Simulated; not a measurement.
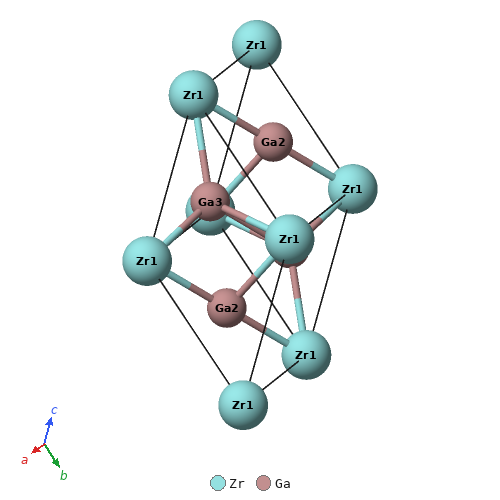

The system is ZrGa3 (I4/mmm, No. 139; 4 atoms in the cell); the picture shows the reference structure. 
- The energy is mapped over the lattice constants a and c of the conventional cell.
- First axis: lattice constant a (and b). Second axis: lattice constant c.
- Nothing is relaxed (symmetry fixes all fractional coordinates).
- The grid has 7 × 7 points.
- All energies are given in meV/atom relative to the lowest grid point.
- The calculation used an electronic-structure code, DFT PBE, scalar-relativistic, plane waves, PAW. Settings: cutoff 420 eV, k-mesh 14×14×14, gaussian smearing 0.15 eV, no spin polarisation.

Its coordinates:

```xyz
4
Lattice="-1.9584 1.9584 4.5900 1.9584 -1.9584 4.5900 1.9584 1.9584 -4.5900" Properties=species:S:1:pos:R:3 pbc="T T T"
Zr    0.0000    0.0000    0.0000
Ga    0.0000    0.0000    4.5900
Ga    0.0000    1.9584    2.2950
Ga    1.9584    0.0000    2.2950
```

Range: lattice constant a (and b) from 3.799 to 4.034 Å; lattice constant c from 8.721 to 9.639 Å.

Question: What landscape does the calculation give?

Answer: The lowest grid point is at lattice constant a (and b) = 3.917 Å, lattice constant c = 9.180 Å. No other kind of well shows on this grid. The highest grid point, lattice constant a (and b) = 3.799 Å, lattice constant c = 8.721 Å, lies 75.5 meV/atom above the lowest. Round the minimum the valley is somewhat tilted: raising lattice constant a (and b) shifts the best value of lattice constant c downwards (coupling k₁₂/√(k₁₁k₂₂) about 0.3).

| lattice constant c ↓, lattice constant a (and b) → | 3.799 | 3.838 | 3.878 | 3.917 | 3.956 | 3.995 | 4.034 |
| --- | --- | --- | --- | --- | --- | --- | --- |
| 9.639 | 39.5 | 27.1 | 21.7 | 22.6 | 29.1 | 40.8 | 57.1 |
| 9.486 | 30.7 | 17.2 | 10.7 | 10.4 | 15.9 | 26.6 | 41.8 |
| 9.333 | 27.0 | 12.1 | 4.2 | 2.7 | 6.9 | 16.4 | 30.4 |
| 9.180 | 29.0 | 12.5 | 3.0 | 0.0 | 2.8 | 10.7 | 23.4 |
| 9.027 | 37.2 | 18.9 | 7.6 | 2.9 | 3.9 | 10.2 | 21.2 |
| 8.874 | 52.5 | 32.0 | 18.7 | 11.9 | 11.0 | 15.4 | 24.5 |
| 8.721 | 75.5 | 52.5 | 36.8 | 27.7 | 24.5 | 26.7 | 33.6 |

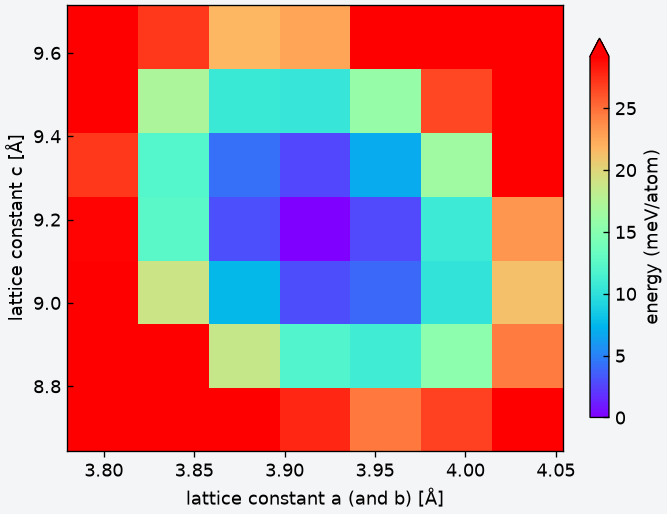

In the figure: one coloured cell a grid point, one colour for all values above the top of the scale.

The whole map (49 points run) took 24 min on 2 threads of Arm Neoverse N1 (shared host).
